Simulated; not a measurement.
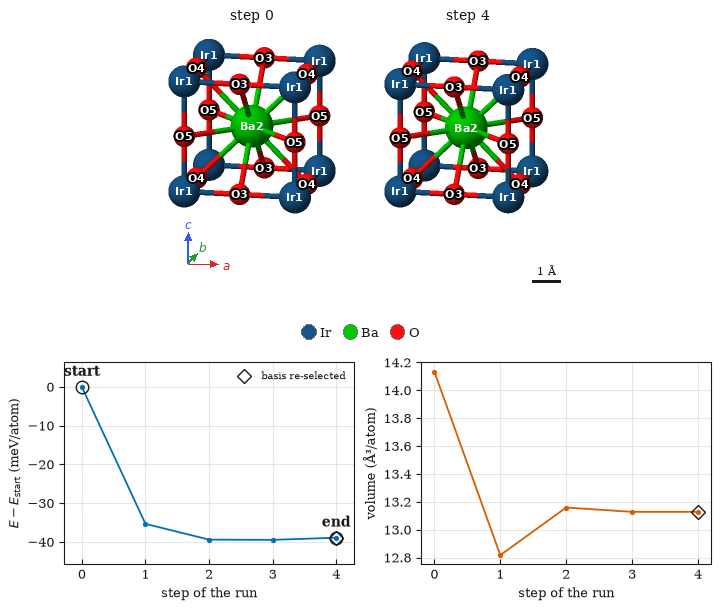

First and last geometry of a relaxation of a crystal of BaIrO3 (set up in Pm-3m), with the history of the run. The picture is a ball-and-stick view of the cell of the calculation, seen slightly off an axis.

These are results of DFT, PAW plane waves, r2SCAN, not measurements. (plane-wave cutoff 500 eV; k-point mesh 4 × 4 × 4; occupations gaussian; smearing width 0.0581 eV; no spin polarisation; cell and atoms relaxed; at most 40 steps)

Question: What do the curves and the structures tell?

Answer: It converged. Over 3 accepted moves (4 points after the start) the energy falls by 38.9 meV per atom. All forces vanish by symmetry, so only the cell relaxes. Pressure: −11.59 GPa at the start and 0.01 GPa at the end. The SCF was repeated once at an unchanged geometry on a basis and grid sized afresh for the cell, which shifted the energy by 0.6 meV per atom at most. The atoms keep their places relative to the cell (all moves are under 0.005 Å). The drawn cell changes as follows: a = b = c 4.134 → 4.034 Å (−2.4 %); the volume changes by −7.1 %. Near-neighbour distances that change, for instance: Ir1–Ba2 3.581 → 3.493 Å, Ba2–O3 2.924 → 2.852 Å, Ir1–O3 2.067 → 2.017 Å. The space group stays Pm-3m (No. 221). The run took 17 s on 1 thread of AMD EPYC 7R43 64-Core Processor (Zen 3), on a shared host, peak memory 0.55 GiB.

Limits of the set-up: the k-point mesh may be coarse for a cell with partly filled bands; an odd number of electrons was run without spin polarisation, which fails if the electron would localise.
